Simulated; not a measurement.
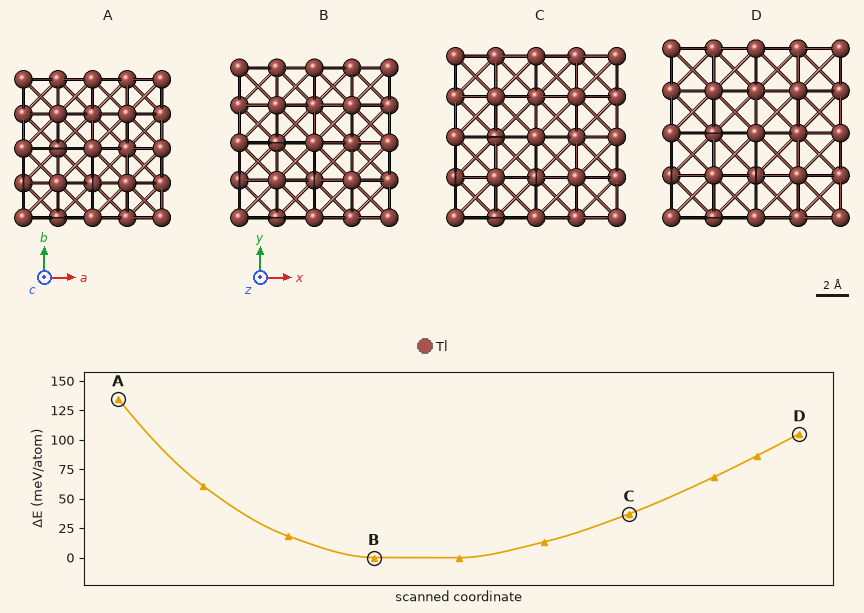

Frames of a one-coordinate scan of crystalline Tl (Fm-3m). x, y and z are the Cartesian axes of the input. The picture is a ball-and-stick view of the conventional cell (4 times the calculation's cell), repeated 2 × 2 × 1 with one cell outlined, seen along the c axis. Lengths and directions refer to the drawn axes.

Method: DFT PBE+D3(BJ), scalar-relativistic, plane waves, PAW. (plane-wave cutoff 420 eV; k-point mesh 16 × 16 × 16; occupations gaussian; smearing width 0.15 eV; no spin polarisation). Energies (free energies at the smearing named) are counted from the cell as listed in its source, which wasn't relaxed.

### What is being scanned?

The cell is strained equally along x and y, with the atoms kept at their fractional coordinates. In the frames the strain is −0.10 (A), −0.025 (B), 0.05 (C), 0.10 (D). Of the computed points the lowest is at the strain 0.00, 0.0 meV/atom. The unrelaxed reference is under a pressure of −0.8 GPa, which tilts the curve. The distortion takes the space group from Fm-3m to I4/mmm. At the strain −0.10 the cell of the drawing goes a 4.933 → 4.439 Å, b 4.933 → 4.439 Å.

Cost: 10 of the runs behind this (PBE+D3(BJ) single point) took 1.2 to 3.3 s of wall time each (median 2.9 s), on one thread (processor not recorded). The program was a development build.
